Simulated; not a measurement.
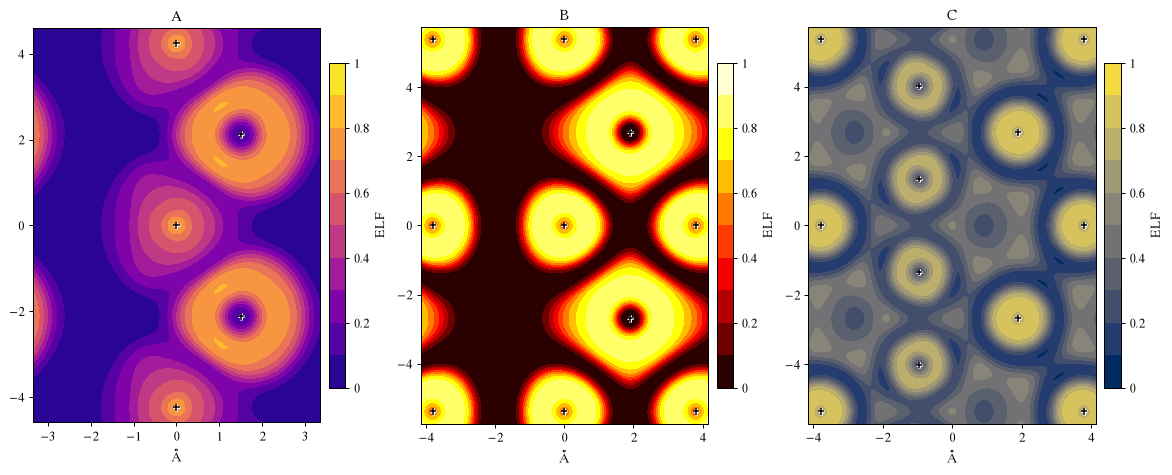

The electron localisation function of 3 systems, each on a plane through atoms (crosses mark nuclei in the plane).

Level of theory: DFT PBE, scalar-relativistic, plane waves, PAW.

System 1: HfMo2, the (011) plane of the conventional cell. Space group Fd-3m; computed without spin polarisation.

```
Hf Mo
1.0
     7.57150    0.00000    0.00000
     0.00000    7.57150    0.00000
     0.00000    0.00000    7.57150
Hf Mo
8 16
Direct
  0.50000 0.00000 0.00000
  0.00000 0.50000 0.00000
  0.00000 0.00000 0.50000
  0.50000 0.50000 0.50000
  0.75000 0.25000 0.25000
  0.25000 0.75000 0.25000
  0.25000 0.25000 0.75000
  0.75000 0.75000 0.75000
  0.12500 0.12500 0.12500
  0.62500 0.62500 0.12500
  0.62500 0.12500 0.62500
  0.12500 0.62500 0.62500
  0.12500 0.37500 0.37500
  0.62500 0.87500 0.37500
  0.62500 0.37500 0.87500
  0.12500 0.87500 0.87500
  0.37500 0.37500 0.12500
  0.87500 0.87500 0.12500
  0.87500 0.37500 0.62500
  0.37500 0.87500 0.62500
  0.37500 0.12500 0.37500
  0.87500 0.62500 0.37500
  0.87500 0.12500 0.87500
  0.37500 0.62500 0.87500
```

System 2: HgSe, the (011) plane of the conventional cell. Space group F-43m; changed on purpose from its base cell (volume × 0.88); computed pressure about 7 GPa in this cell.

System 3: K2S, the (110) plane of the conventional cell. Space group Fm-3m; changed on purpose from its base cell (volume × 1.06).

```yaml
crystal:
  lattice:
    - [7.60760, 0.00000, 0.00000]
    - [0.00000, 7.60760, 0.00000]
    - [0.00000, 0.00000, 7.60760]
  atoms:
    - { symbol: K, position: [0.25000, 0.25000, 0.25000] }
    - { symbol: K, position: [0.75000, 0.75000, 0.25000] }
    - { symbol: K, position: [0.75000, 0.25000, 0.75000] }
    - { symbol: K, position: [0.25000, 0.75000, 0.75000] }
    - { symbol: K, position: [0.75000, 0.25000, 0.25000] }
    - { symbol: K, position: [0.25000, 0.75000, 0.25000] }
    - { symbol: K, position: [0.25000, 0.25000, 0.75000] }
    - { symbol: K, position: [0.75000, 0.75000, 0.75000] }
    - { symbol: S, position: [0.00000, 0.00000, 0.00000] }
    - { symbol: S, position: [0.50000, 0.50000, 0.00000] }
    - { symbol: S, position: [0.50000, 0.00000, 0.50000] }
    - { symbol: S, position: [0.00000, 0.50000, 0.50000] }
```

Which map belongs to which system?

Panel A is system 2, HgSe: the plane holds Hg and Se. Hg–Se (2.60 Å): the ELF is about 0.35 at the midpoint and 0.25 at its lowest between the atoms. Panel B is system 3, K2S: the plane holds K and S. K–S (3.29 Å): the ELF peaks at about 0.85 in the valence shell of S, 0.9 Å from its nucleus, and drops to about 0.05 between the two atoms: an ionic contact with no shared pair. Panel C is system 1, HfMo2: the plane holds Hf and Mo. Mo–Mo (2.68 Å): the ELF is about 0.25 at the midpoint: no shared electron pair shows on this line.

Wall-clock times: PBE single point (2 runs, 2 to 3 atoms), 2 to 8.2 s each on one thread; PBE cell relaxation (6 atoms), 31 s on 2 threads. The processor wasn't recorded. Launch command of the longest: `dft run input.yaml --threads 2 --pin off --max-ram 5120MiB --backend cpu --events-out ev --progress --plain --runs-dir out`. The times give a sense of scale, and aren't a controlled comparison. The program was a development build.
